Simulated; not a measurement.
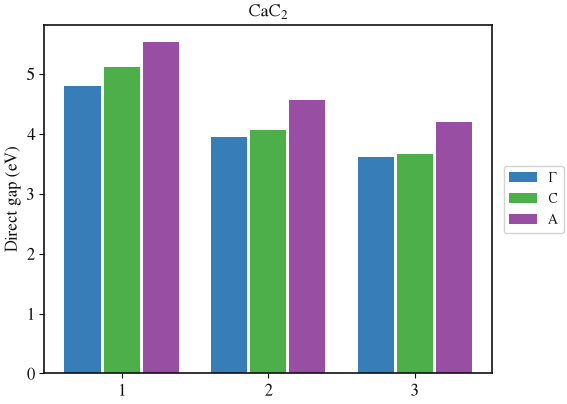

Direct gap at each named k point, by several methods on one cell of CaC2, space group C2/c, 6 atoms in the primitive cell, relaxed with r2SCAN; a = 3.90 Å, b = 3.90 Å, c = 7.33 Å, α = 104.09°, β = 104.09°, γ = 64.60°. All runs are without spin-orbit coupling and carry no moments. The names follow the standardised cell of this lattice; in reduced coordinates of the cell that was run, C is (−0.359, 0.359, 0) and A is (0, 0, 0.5). The smallest gap is indirect or lies off these points.

Which column is which method? They are HSE06, PBE and r2SCAN.

Answer. 1 is HSE06; 2 is r2SCAN; 3 is PBE.

```csv
method,program,Γ (eV),C (eV),A (eV)
PBE,unnamed code,3.61,3.66,4.20
r2SCAN,unnamed code,3.94,4.06,4.57
HSE06,unnamed code,4.80,5.11,5.53
```

Does HSE06 open these direct gaps by one amount over PBE?

Answer. The shifts are +1.19 eV at Γ, +1.45 eV at C and +1.33 eV at A, and at points that aren't plotted +1.57 eV (D): over the named points that both runs hold, a spread of 0.38 eV on a mean of 1.39 eV, so one shift describes them only roughly.

Settings. PBE: built-in PAW set, 8×8×4 k mesh, 420 eV cutoff, Fermi-Dirac smearing of 0.02 eV. r2SCAN: built-in PAW set, 8×8×4 k mesh, 500 eV cutoff, fixed occupations. HSE06: built-in PAW set, 4×4×2 k mesh, 420 eV cutoff, fixed occupations.

The cell comes from a database of computed structures, and whether it is the stable form of this composition wasn't checked. LDA, GGA and most meta-GGA functionals understate gaps. r2SCAN and HSE06: the PAW data sets were made with another functional. HSE06: the k mesh is coarse, so the values aren't converged, least of all with exact exchange. Over all k points computed the smallest gap is 1.96 eV in PBE, 2.31 eV in r2SCAN and 3.28 eV in HSE06. The names follow the standardised cell of this lattice; in reduced coordinates of the cell that was run, D is (−0.669, −0.331, 0.5).

Wall-clock times with 6 atoms in the input: PBE single point, 3.5 s; r2SCAN single point, 8.6 s; HSE06 single point, 34 s. They ran on 4 threads of Arm Neoverse V1. Launch command: `dft run input.yaml --threads 4 --pin off --max-ram 4608MiB --backend cpu --events-out ev --progress --plain --runs-dir out`. Each time covers all that its run computed. The hosts were shared with other jobs. The program was a development build.
